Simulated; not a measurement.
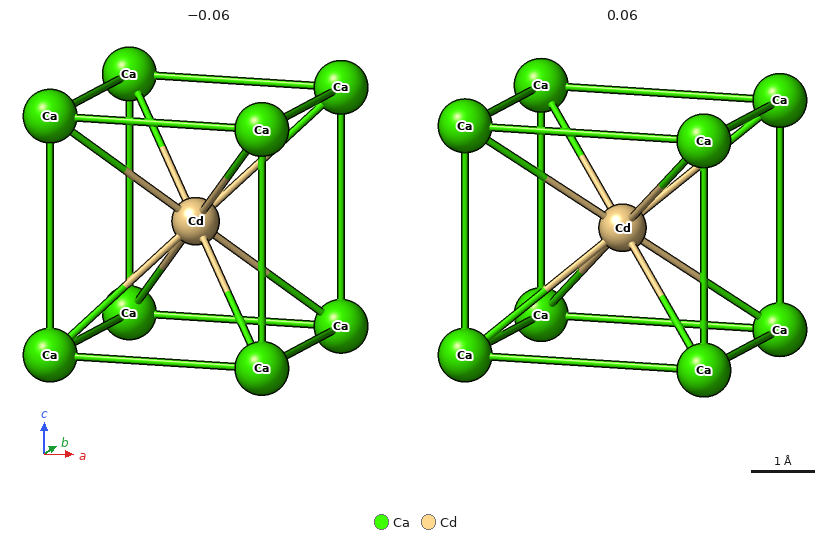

Solid CaCd (set up in Pm-3m), under uniaxial strain along a (b, c relaxed, atoms fixed by symmetry), with energies (extrapolated to zero smearing) counted from the relaxed crystal, which is the row at zero. The picture shows the first and the last member. A ball-and-stick model of the cell of the calculation, seen slightly off an axis.

Computed with an electronic-structure code: DFT r2SCAN, scalar-relativistic, plane waves, PAW. Set-up: plane-wave cutoff 500 eV; k-point mesh 12 × 12 × 12; occupations gaussian; smearing width 0.1 eV; no spin polarisation; force threshold 0.008 eV/Å.

```tsv
strain	energy (meV/atom)	a (Å)	b (Å)
−0.06	12.44	3.587	3.894
−0.04	4.69	3.664	3.870
−0.02	?	?	?
0.0	0.00	3.816	3.816
0.02	0.64	3.893	3.789
0.04	2.74	3.969	3.762
0.06	6.92	4.045	3.736
```

### Estimate the missing row from the others, and compare with the calculation.

A parabola through three neighbouring rows (−0.06, −0.04, 0.0) gives, with Lagrange weights, (−0.3333)(12.44) + (1.0000)(4.69) + (0.3333)(0.00) = 0.54 meV/atom. The calculation gives 0.95 meV/atom (a = 3.740 Å, b = 3.846 Å). The estimate is 0.41 meV/atom too low. The miss is large: three rows don't fix the curve here, or the series isn't smooth. From the first member to the last: Ca–Ca 3.587 → 4.045 Å, Ca–Ca 3.894 → 3.736 Å, Ca–Cd 3.286 → 3.327 Å.

The whole series:

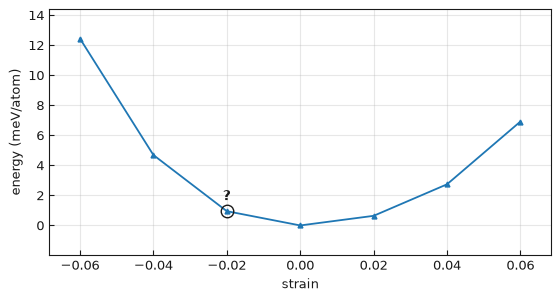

Wall times with 2 atoms in the input, where recorded: r2SCAN single point, 13 s; r2SCAN cell relaxation (6 runs), 66 to 70 s each. They ran on one thread (processor not recorded). Each time covers all that its run computed. The program was a development build.
